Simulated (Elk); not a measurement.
# A series of single points on Au

System: Au (Im-3m, 1 atom in the cell).
Method: Kohn-Sham DFT of a periodic cell, LDA, APW+lo converged, no spin polarisation (Elk 11.2.3 (patched build)).

The 7 runs differ only in the geometry, by an even scaling of the cell at fixed fractional positions. The structure derives from a Materials Project entry.

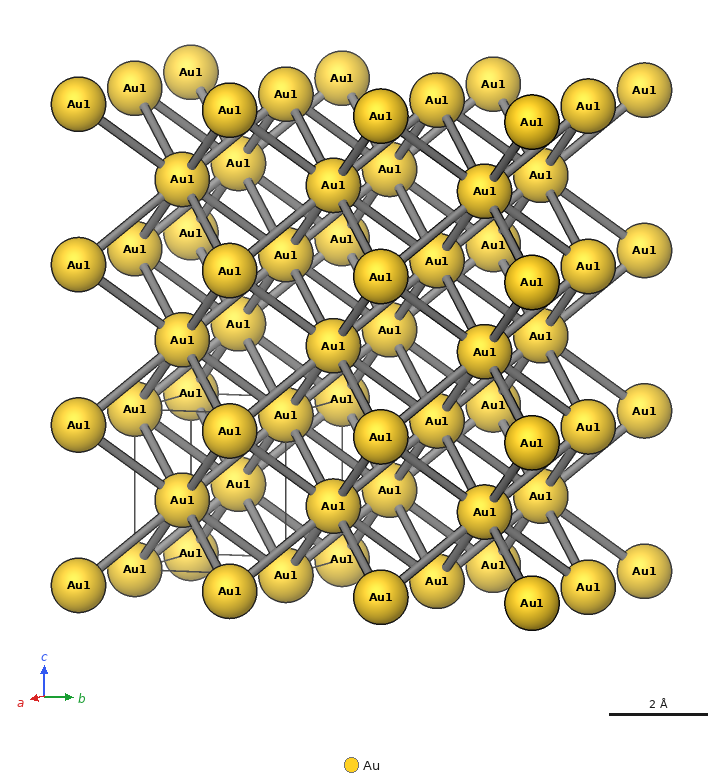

Figure 1. The structure of run 4 (ball-and-stick view of the cell 2 times as large as that of the calculation, set on its symmetry axes, repeated 2 × 3 × 3, seen slightly off an axis; atoms are numbered from 1 in the order of the input). An atom can appear more than once, as a periodic image.

## Input of run 4
```
tasks
  0

xctype
  3

rgkmax
  10.0

gmaxvr
  20.0

lmaxapw
  10

lmaxo
  8

nrmtscf
  1.5

nxlo
  2

lorbcnd
  .true.

nempty
  8

epspot
  1e-06

epsengy
  1e-05

maxscl
  120

stype
  3

swidth
  0.001837466

tforce
  .true.

sppath
  './'

avec
  -3.13178452483 3.13178452483 3.13178452483
  3.13178452483 -3.13178452483 3.13178452483
  3.13178452483 3.13178452483 -3.13178452483

atoms
  1
  'Au.in'
  1
  0.0000000000 0.0000000000 0.0000000000   0.000 0.000 0.000

ngridk
  11 11 11
```

Command:
```bash
OMP_NUM_THREADS=2 elk
```

Lattice vectors (Å) and fractional positions of run 4:
```
  -1.657269    1.657269    1.657269
   1.657269   -1.657269    1.657269
   1.657269    1.657269   -1.657269
Au  0.000000  0.000000  0.000000
```

Run 6 differs from it as follows:
```diff
-  -3.13178452483 3.13178452483 3.13178452483
-  3.13178452483 -3.13178452483 3.13178452483
-  3.13178452483 3.13178452483 -3.13178452483
+  -3.17299694205 3.17299694205 3.17299694205
+  3.17299694205 -3.17299694205 3.17299694205
+  3.17299694205 3.17299694205 -3.17299694205
```

## Results, with one run withheld

| run | volume per atom (Å³) | free energy per atom, from the lowest run given (meV) |
| --- | --- | --- |
| 1 | 17.115 | 0.00 |
| 2 | 17.479 | 14.79 |
| 3 | 17.843 | 36.12 |
| 4 | 18.207 | 63.18 |
| 5 | 18.571 | 95.14 |
| 6 | 18.935 | ? |
| 7 | 19.299 | 171.16 |

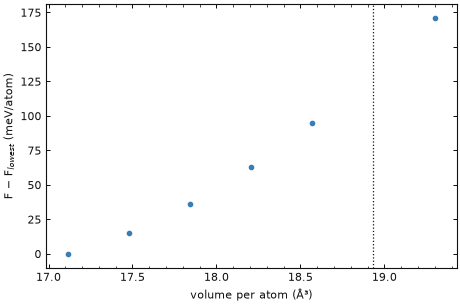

Figure 2. Free energy per atom of the runs given; the dotted line marks run 6.

Estimate the energy of run 6 from the others.

A cubic polynomial in V^(−2/3) (the Birch–Murnaghan form), fitted to the 6 runs given, misses them by at most 0.01 meV per atom. With x = V^(−2/3) − 0.14526 Å⁻², it reads F = 51.822 − 14153 x + 8.0475e+05 x² + 4.4064e+06 x³ (meV per atom). At run 6 it gives 131.33 meV per atom, and the run itself gives 131.34. The fit has no minimum inside this range.

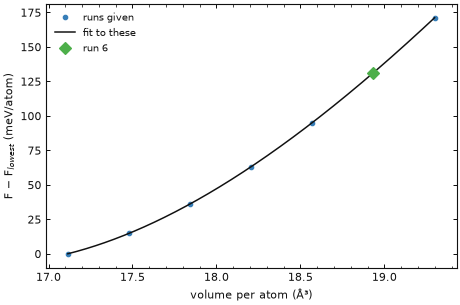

Figure 3. The fit and the withheld run.

## End of the output (run 6)
```
[...]
 Madelung                    :     -23999.070827411
 xc potential                :     -471.12897295602
 exchange                    :     -346.59609747249
 correlation                 :     -8.2778762898356
 electron entropic           :    -0.20052344445750E-03
 total energy                :     -19037.394717838



Charges :
 core                        :    48.00000000
 valence                     :    31.00000000
 interstitial                :    1.546074658
 muffin-tins (core leakage)
  species : 1 (Au)
   atom 1                    :    77.45392534     (  0.3935564829E-03)
 total in muffin-tins        :    77.45392534
 total calculated charge     :    78.99965703
 total charge                :    79.00000000
 error                       :   0.3429671835E-03

┌──────────────────────────────┐
│ Self-consistent loop stopped │
└──────────────────────────────┘

Warning : core states of species 1 leak from the muffin-tin :   0.3935564829E-03

Wrote STATE.OUT

Forces :
 species :    1 (Au)
  atom :    1
   Hellmann-Feynman          :     0.00000000   -0.00000000   -0.00000000
   IBS                       :    -0.00000000    0.00000000    0.00000000
   total force               :     0.00000000    0.00000000    0.00000000
   total magnitude           :     0.00000000
```

Warnings of the run: core states of species 1 leak from the muffin-tin. Spin–orbit coupling is left out, which matters for Au.

Time and hardware: 6 timed runs behind this (LDA equation of state) needed 17 s of wall time each, on 2 threads of Arm Neoverse V2. The hosts were shared with other jobs, which can slow a run.
